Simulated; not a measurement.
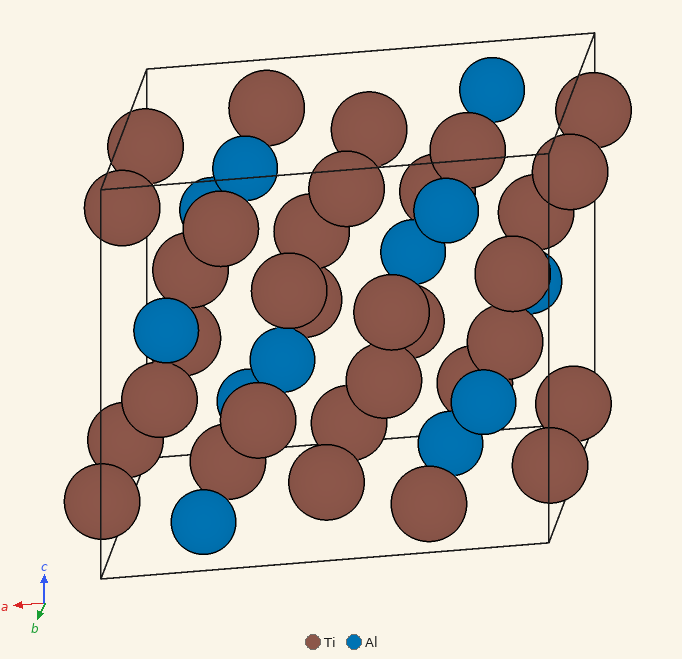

View from a general direction, drawn as a spheres-only model. The lines enclose the conventional unit cell; boundary atoms appear with their images.

Ti₃Al, space group C2/m (No. 12), a = 9.97 Å, b = 5.76 Å, c = 9.46 Å, α = 90.00°, β = 100.12°, γ = 90.00°.

All computed values are from DFT PBE, scalar-relativistic, plane waves, PAW. Settings: plane waves to 420 eV, k-points about 0.17 Å⁻¹ apart, Gaussian smearing of 0.15 eV, no spin polarisation.

Question: Classify it as metallic or gapped, with the value.

Answer: No gap: in this calculation bands cross the Fermi level.

Question: Give the pressure and its sign.

Answer: The computed pressure is 1.6 GPa (compressed: it would expand). The stress isn't hydrostatic: its largest component is 9.0 GPa in size.

Origin of the cell: a structure as deposited in the Crystallography Open Database. The cell was then strained or its atoms displaced on purpose. A calculation with the program used it as input.

At this level of theory the run's own cell isn't at rest (forces up to 2.9 eV/Å), so its distances can differ from those at equilibrium, the more so the softer the solid.

The PBE single point behind this (16 atoms in its input) took 79 s on 2 threads of Arm Neoverse V2, with a peak memory of 1.5 GiB. The command was `dft run input.yaml --threads 2 --pin off --max-ram 5120MiB --backend cpu --events-out ev --progress --plain --runs-dir out`. The host was shared with other jobs. The program was a development build.
